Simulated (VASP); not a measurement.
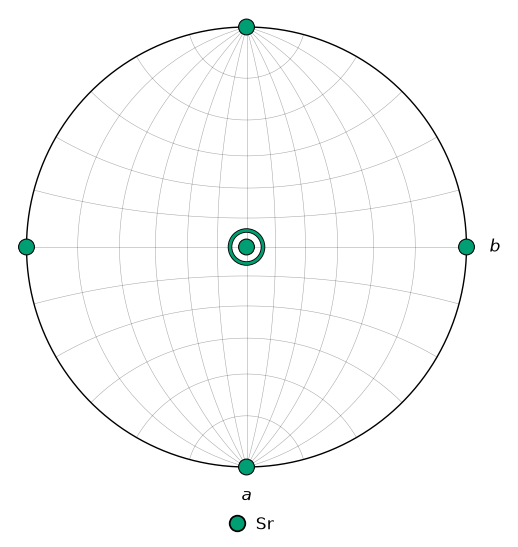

Directions from one oxygen atom at (1/2, 1/2, 1/2) to its bonded neighbours, in stereographic projection down c (filled: above the plane of the page or in it, open: below). Crystal: Sr₃SnO, the end point of a relaxation with VASP Kohn-Sham DFT of a periodic cell, PBE with TS, VASP PAW PBE potentials, recommended in VASP. Geometry calculated from the standardised cell; symmetry tolerance 0.002 Å.

Neighbours are counted up to 3.18 Å for Sr; other elements are left out.

```yaml
crystal:
  lattice:
    - [4.96705, 0.00000, 0.00000]
    - [0.00000, 4.96705, 0.00000]
    - [0.00000, 0.00000, 4.96705]
  atoms:
    - { symbol: Sn, position: [0.00000, 0.00000, 0.00000] }
    - { symbol: Sr, position: [0.50000, 0.50000, 0.00000] }
    - { symbol: Sr, position: [0.50000, 0.00000, 0.50000] }
    - { symbol: Sr, position: [0.00000, 0.50000, 0.50000] }
    - { symbol: O, position: [0.50000, 0.50000, 0.50000] }
```

> How many neighbours are there, and at what angles?

6: 6 Sr at 2.48 Å. Angles between bonds: 90° (12×), 180° (3×).

> What is the site's symmetry in the crystal?

Point group m-3m (Oh), order 48: three fourfold axes, four threefold axes, six twofold axes, nine mirror planes, an inversion centre. In No. 221, Pm-3m this is Wyckoff position 1b.

Time and hardware: the VASP run behind this (5 atoms in its input) took 65 s (wall time) on one MPI rank of Intel Xeon 6975P-C (Granite Rapids). Launch command: `mpirun -np 1 vasp_std > vasp.out`. The host was shared, so the time is rough.
